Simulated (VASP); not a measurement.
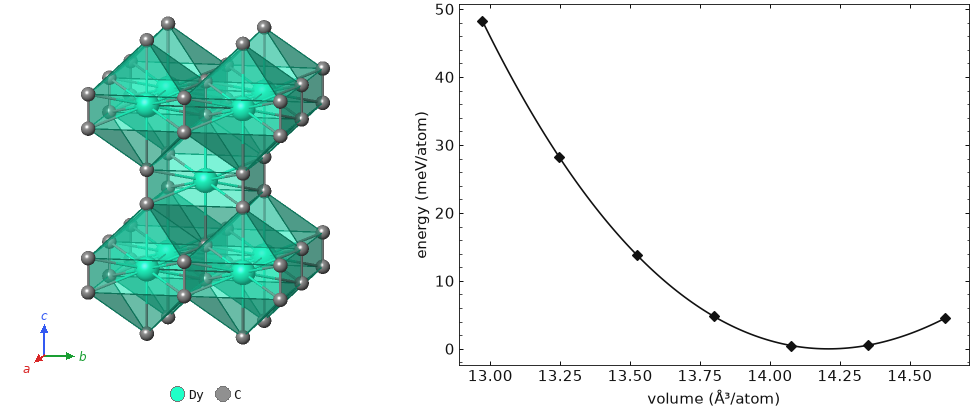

The figure shows the energy against volume for DyC₂, space group I4/mmm (No. 139). The conventional cell is drawn beside the plot.

Starting cell:
```cif
data_structure
_symmetry_space_group_name_H-M 'P 1'
_symmetry_Int_Tables_number 1
_cell_length_a 4.0319
_cell_length_b 4.0319
_cell_length_c 4.0319
_cell_angle_alpha 126.034
_cell_angle_beta 126.034
_cell_angle_gamma 79.833
_cell_volume 41.40
loop_
_atom_site_label
_atom_site_type_symbol
_atom_site_fract_x
_atom_site_fract_y
_atom_site_fract_z
_atom_site_occupancy
Dy1 Dy 0.00000 0.00000 0.00000 1
C1 C 0.60474 0.60474 0.00000 1
C2 C 0.39526 0.39526 0.00000 1
```

How it was computed, with VASP 6.6.1: plane-wave DFT, collinear spins; energies at scaled volumes of the given cell, shape and fractions fixed, counted from the fit's minimum, third-order Birch-Murnaghan fit. Level: PBE, collinear spin.

| setting | value |
| --- | --- |
| k mesh | 10×10×10 |
| occupations | Fermi–Dirac |
| smearing width | 0.05 eV |
| potentials | VASP PAW PBE potentials, recommended |
| wave cutoff | 520 eV |

From this curve and the settings, what does the calculation give for the pressure at the same points?

The pressure falls from 13.31 GPa at volume 12.97 Å³/atom to −3.49 GPa at 14.63 Å³/atom, and changes sign near 14.20 Å³/atom.

```
volume (Å³/atom)  pressure (GPa)
           12.97           13.31
           13.25            9.86
           13.52            6.66
           13.80            3.77
           14.08            1.10
           14.35           -1.29
           14.63           -3.49
```

Caveats: may lie on a higher state; the atomic fractions, and in a volume scan the shape, are frozen while scaling, which makes layered, chain and framework solids too stiff.

Wall time of the runs with 3 atoms in the input: PBE single point, 15 min; PBE equation of state (7 runs), 13 min to 1.8 h each. They ran on one MPI rank of Intel Xeon Platinum 8259CL (Skylake/Cascade Lake). Launch command: `mpirun -np 1 vasp_std > vasp.out`. Each time covers all that its run computed. The hosts were shared with other jobs, which can slow a run.
